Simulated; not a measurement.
SiC: several calculations on one system

**1. Vibrations**

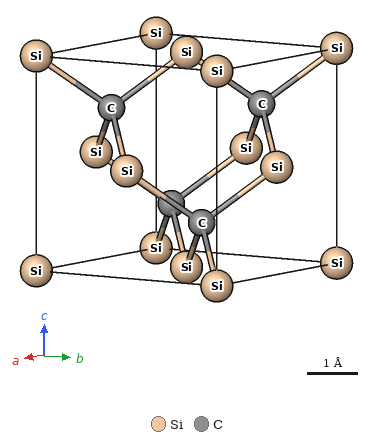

Lattice vibrations of crystalline SiC, space group F-43m (No. 216), at the zone centre. Style: ball-and-stick. Shown: the conventional cell (4 times the calculation's cell), from a free direction. Lengths and directions refer to the drawn axes.

All numbers below come from an electronic-structure code, DFT PBE, scalar-relativistic, plane waves, PAW. Settings: plane-wave cutoff 420 eV; k-point mesh 12 × 12 × 12; occupations fixed; no spin polarisation.

Frequencies are those without the non-analytic (LO–TO) term.

Which optical modes does it have, at what frequencies, and is it stable there?

Answer. The calculation's cell holds 2 atoms, so there are 3 optical modes, in 1 level. The optical modes span T₂. No level is unstable.

```csv
level,symmetry,frequency (cm⁻¹),activity
1,T₂,775,infrared- and Raman-active
```

The modes drawn as arrows (one member of each degenerate set):

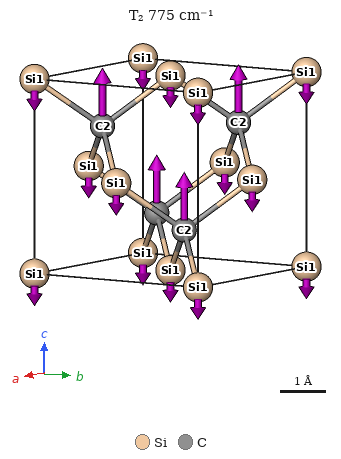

**2. One mode**

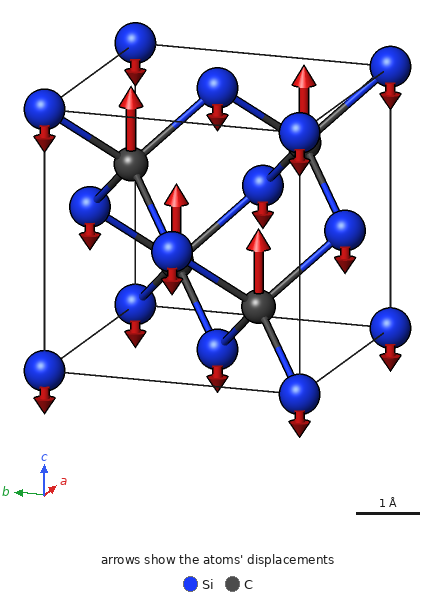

One vibrational mode of a crystal of SiC relaxed at 3 GPa at the zone centre. The red arrows are the displacements of the atoms (eigenvector over the root of the mass), of arbitrary overall length and sign. The picture is a ball-and-stick view of the conventional cell (4 times the calculation's cell), seen from a free direction. Lengths and directions refer to the drawn axes.

Theory: DFT PBE, scalar-relativistic, plane waves, PAW.

The input:
```yaml
crystal:
  lattice:
    - [0.0, 2.1798722208, 2.1798722208]
    - [2.1798722208, 0.0, 2.1798722208]
    - [2.1798722208, 2.1798722208, 0.0]
  atoms:
    - { symbol: Si, position: [0.0, 0.0, 0.0] }
    - { symbol: C, position: [0.75, 0.75, 0.75] }
basis:
  ecutwfc: 420
kpoints:
  mp_grid: { grid: [12, 12, 12] }
hamiltonian:
  xc: pbe
scf:
  occupations: { method: fixed }
output:
  eigenvalues: true
phonons:
  method: dfpt
  dielectric: true
  rigid_motions: translations
  eigenvectors: true
```

Run as
```bash
dft run input.yaml --threads 1 --pin off --max-ram 3072MiB --backend cpu --events-out ev --progress --plain --runs-dir out
```

Frequencies are those without the non-analytic (LO–TO) term.

**What mode is this, and where does it lie in the spectrum?**

This is the T₂ mode (triply degenerate; one member of the set is drawn) at 23.6 THz, the only optical level, infrared- and Raman-active by symmetry. The C sublattice moves against the Si sublattice, along c; the kinetic energy is shared as C 70 %, Si 30 %. Its infrared intensity is 61 (D/Å)²/amu for the set. The value is the transverse one; the longitudinal partner lies at 958 cm⁻¹.

**3. One mode**

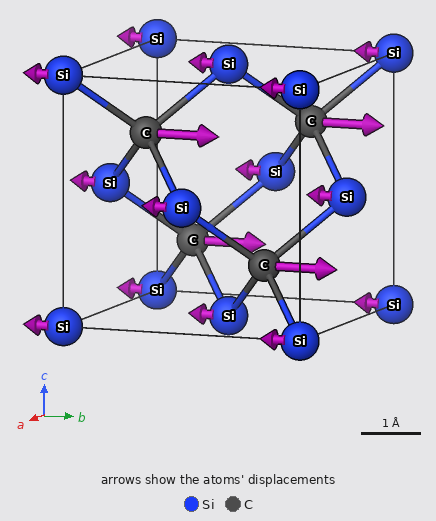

One vibrational mode of solid SiC at 0.98 times its rest volume at the zone centre. Displacements are drawn as purple arrows; their common scale and sign are arbitrary. A ball-and-stick model of the conventional cell (4 times the calculation's cell), seen slightly off an axis. Lengths and directions refer to the drawn axes.

Level of theory: DFT PBE, scalar-relativistic, plane waves, PAW.

Input file:
```yaml
crystal:
  lattice:
    - [0.0, 2.1751665816, 2.1751665816]
    - [2.1751665816, 0.0, 2.1751665816]
    - [2.1751665816, 2.1751665816, 0.0]
  atoms:
    - { symbol: Si, position: [0.0, 0.0, 0.0] }
    - { symbol: C, position: [0.75, 0.75, 0.75] }
basis:
  ecutwfc: 420
kpoints:
  mp_grid: { grid: [12, 12, 12] }
hamiltonian:
  xc: pbe
scf:
  occupations: { method: fixed }
output:
  eigenvalues: true
phonons:
  method: dfpt
  dielectric: true
  rigid_motions: translations
  eigenvectors: true
```

Launched with:
```bash
dft run input.yaml --threads 1 --pin off --max-ram 3072MiB --backend cpu --events-out ev --progress --plain --runs-dir out
```

Frequencies are those without the non-analytic (LO–TO) term.

### What mode is this, and where does it lie in the spectrum?

This is the T₂ mode (triply degenerate; one member of the set is drawn) at 793 cm⁻¹, the only optical level, infrared- and Raman-active by symmetry. The C sublattice moves against the Si sublattice, along b; the kinetic energy is shared as C 70 %, Si 30 %. Its infrared intensity is 61 (D/Å)²/amu for the set. The value is the transverse one; the longitudinal partner lies at 965 cm⁻¹.

**4. Softest mode**

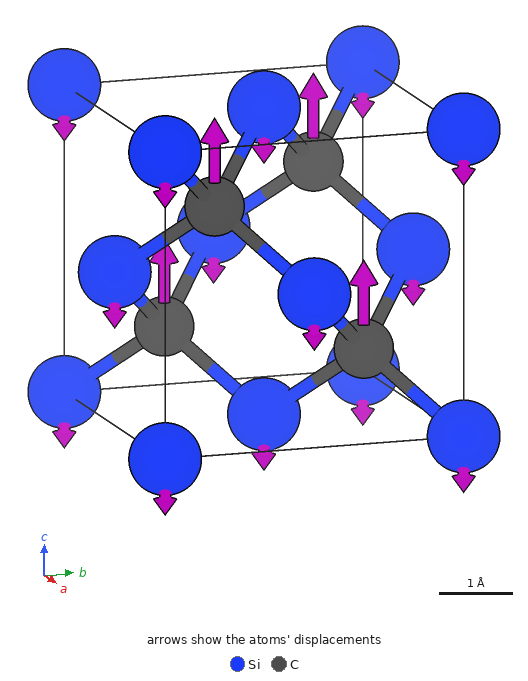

The lowest optical mode of crystalline SiC relaxed at 8 GPa, space group F-43m (No. 216), at the zone centre. Displacements are drawn as purple arrows; their common scale and sign are arbitrary. The picture is a ball-and-stick view of the conventional cell (4 times the calculation's cell), seen slightly off an axis. Lengths and directions refer to the drawn axes.

These are results of an electronic-structure code, DFT PBE, scalar-relativistic, plane waves, PAW, not measurements.

The input:
```yaml
crystal:
  lattice:
    - [0.0, 2.1643841627, 2.1643841627]
    - [2.1643841627, 0.0, 2.1643841627]
    - [2.1643841627, 2.1643841627, 0.0]
  atoms:
    - { symbol: Si, position: [0.0, 0.0, 0.0] }
    - { symbol: C, position: [0.75, 0.75, 0.75] }
basis:
  ecutwfc: 420
kpoints:
  mp_grid: { grid: [12, 12, 12] }
hamiltonian:
  xc: pbe
scf:
  occupations: { method: fixed }
output:
  eigenvalues: true
phonons:
  method: dfpt
  dielectric: true
  rigid_motions: translations
  eigenvectors: true
```

Run as
```bash
dft run input.yaml --threads 1 --pin off --max-ram 3072MiB --backend cpu --events-out ev --progress --plain --runs-dir out
```

Frequencies are those without the non-analytic (LO–TO) term.

**Is this crystal at a minimum with respect to the drawn distortion?**

Yes: this softest mode has a real frequency, and so have all others here. That speaks for this wave vector alone: the rest of the zone wasn't checked in this run. This is the T₂ mode (triply degenerate; one member of the set is drawn) at 24.2 THz, the only optical level, infrared- and Raman-active by symmetry. The C sublattice moves against the Si sublattice, along c; the kinetic energy is shared as C 70 %, Si 30 %. Its infrared intensity is 61 (D/Å)²/amu for the set. The value is the transverse one; the longitudinal partner lies at 980 cm⁻¹.

**5. Softest mode**

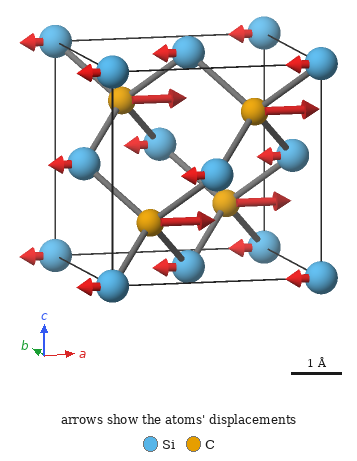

The lowest optical mode of solid SiC at 1.02 times its rest volume, space group F-43m (No. 216), at the zone centre. The red arrows are the displacements of the atoms (eigenvector over the root of the mass), of arbitrary overall length and sign. Style: ball-and-stick. Shown: the conventional cell (4 times the calculation's cell), slightly off an axis. Lengths and directions refer to the drawn axes.

Theory: DFT PBE, scalar-relativistic, plane waves, PAW. Settings: plane-wave cutoff 420 eV; k-point mesh 12 × 12 × 12; occupations fixed; no spin polarisation.

Frequencies are those without the non-analytic (LO–TO) term.

Is this crystal at a minimum with respect to the drawn distortion?

Answer. Yes: this softest mode has a real frequency, and so have all others here. That speaks for this wave vector alone: the rest of the zone wasn't checked in this run. This is the T₂ mode (triply degenerate; one member of the set is drawn) at 758 cm⁻¹, the only optical level, infrared- and Raman-active by symmetry. The C sublattice moves against the Si sublattice, along a; the kinetic energy is shared as C 70 %, Si 30 %. Its infrared intensity is 59 (D/Å)²/amu for the set. The value is the transverse one; the longitudinal partner lies at 924 cm⁻¹.

Timing: 5 timed runs behind this (PBE phonon) took 23 to 25 s of wall time each (median 24 s), on one thread of Intel Xeon Platinum 8488C (Sapphire Rapids). The hosts were shared, and the program was a development build.
